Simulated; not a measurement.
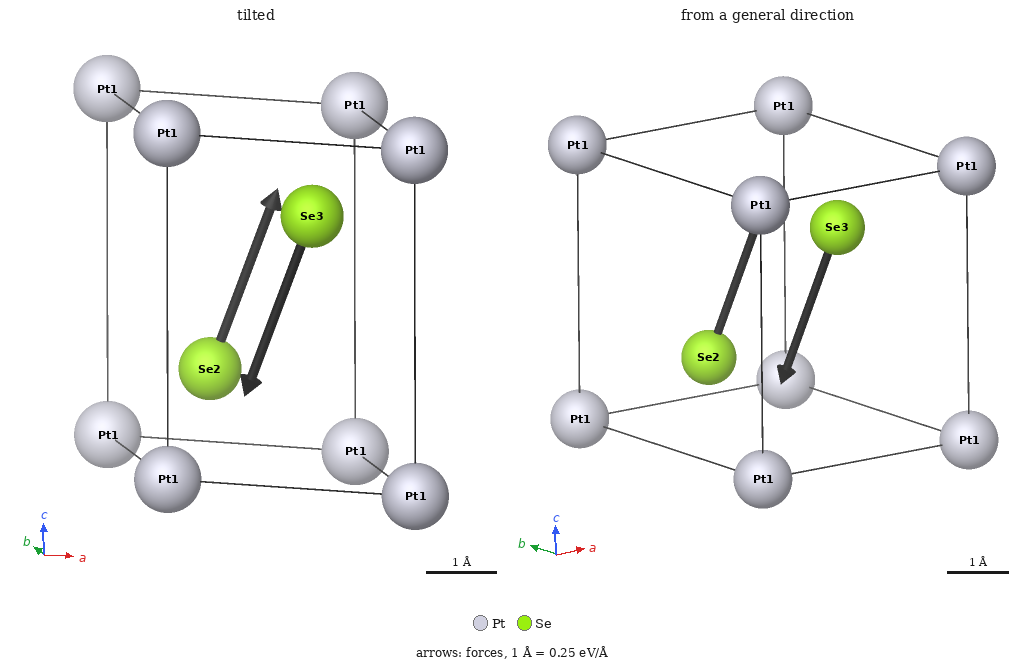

The image is a spheres-only drawing of a crystal, viewed slightly off an axis and from a general direction. The box is the simulation cell; atoms on or close to its faces, edges and corners are drawn wherever they repeat. The arrows are the computed forces on the atoms.

System: PtSe2. Results below were computed with an electronic-structure code, DFT PBE, scalar-relativistic, plane waves, PAW; the settings were E_cut = 420 eV, 12×12×10 k-mesh, Gaussian smearing of 0.15 eV, no spin polarisation.

Are the atoms in equilibrium?

Answer. No. The atoms still feel forces of up to about 0.62 eV/Å, far above a usual threshold of 0.01 to 0.03 eV/Å.

Which atom feels the largest force?

Answer. Se2 and Se3, about 0.62 eV/Å.

Source of the structure: a structure as deposited in the Crystallography Open Database. The cell was then strained or its atoms displaced on purpose. A calculation with the program used it as input.

Time and hardware: the PBE single point behind this (3 atoms in its input) took 35 s of wall time on one thread of Intel Xeon Platinum 8488C (Sapphire Rapids), with a peak memory of 1.1 GiB. The host was shared, so the time is rough. The program was a development build.
